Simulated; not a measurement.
Structure data:

```
Ti Al C
1.0
     3.16612    0.00000    0.00000
    -1.58306    2.74194    0.00000
     0.00000    0.00000   48.61295
Ti Al C
15 6 9
Direct
  0.66667 0.33333 0.83333
  0.00000 0.00000 0.78462
  0.00000 0.00000 0.69021
  0.33333 0.66667 0.97646
  0.33333 0.66667 0.88204
  0.33333 0.66667 0.16667
  0.66667 0.33333 0.11796
  0.66667 0.33333 0.02354
  0.00000 0.00000 0.30979
  0.00000 0.00000 0.21538
  0.00000 0.00000 0.50000
  0.33333 0.66667 0.45129
  0.33333 0.66667 0.35687
  0.66667 0.33333 0.64313
  0.66667 0.33333 0.54871
  0.66667 0.33333 0.92945
  0.66667 0.33333 0.73722
  0.33333 0.66667 0.26278
  0.33333 0.66667 0.07055
  0.00000 0.00000 0.59611
  0.00000 0.00000 0.40389
  0.00000 0.00000 0.85996
  0.33333 0.66667 0.80670
  0.00000 0.00000 0.00000
  0.66667 0.33333 0.19330
  0.00000 0.00000 0.14004
  0.66667 0.33333 0.33333
  0.33333 0.66667 0.52663
  0.66667 0.33333 0.47337
  0.33333 0.66667 0.66667
```

Q: What would you see if this were drawn?

A: The structure is one of Ti$_{5}$Al$_{2}$C$_{3}$. The atoms follow space group R-3m (No. 166); the Bravais lattice is rhombohedral (trigonal R). Cell content 15 Ti, 6 Al, 9 C; Z = 3. Within bonding distance, the neighbour counts come to Ti 9 to 12 (mean 9.6), Al 6 and C 6. Not all metal-metal contacts are counted.

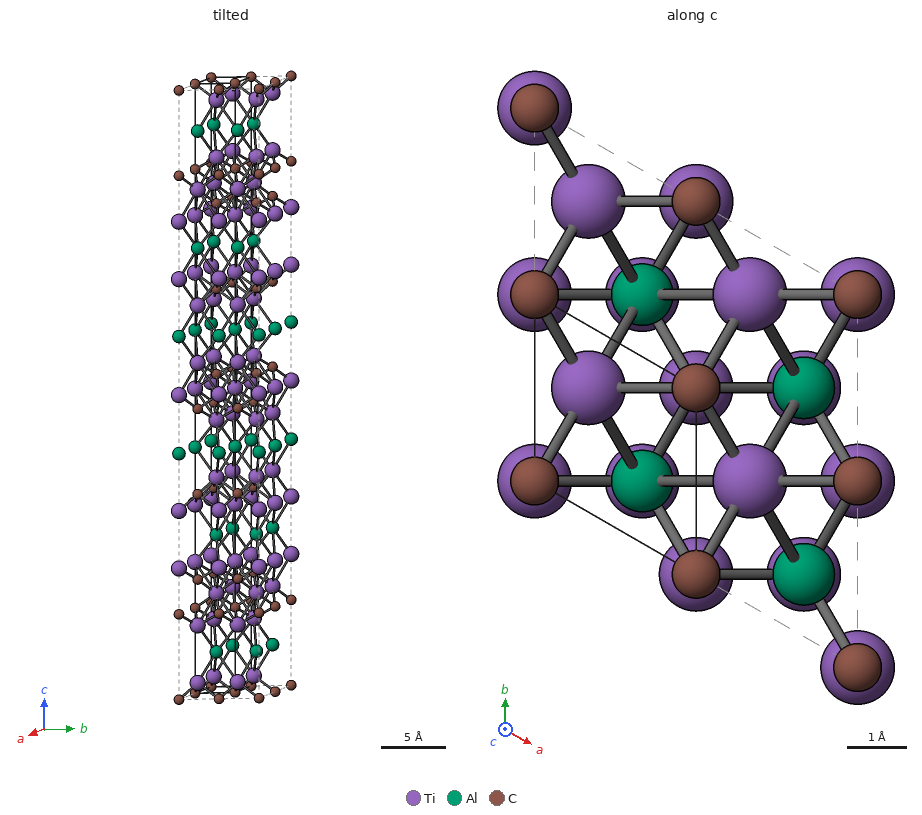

View slightly off an axis and along the c axis, drawn as a ball-and-stick model. A 2×2×1 array of cells is drawn; the conventional unit cell has the solid edges.

Provenance: a structure listed in the Materials Project. The cell was then strained or its atoms displaced on purpose. It was run through an electronic-structure code as a DFT input.

At this level of theory the cell isn't at rest (stretched, at -9 GPa), so its distances can differ from those at equilibrium, the more so the softer the solid.

Cost: the PBE single point behind this (10 atoms in its input) took 53 s on 2 threads of Intel Xeon at 2.7 GHz, with a peak memory of 1.1 GiB. The command was `dft run input.yaml --threads 2 --pin off --max-ram 5120MiB --backend cpu --events-out ev --progress --plain --runs-dir out`. The host was shared with other jobs. The program was a development build.
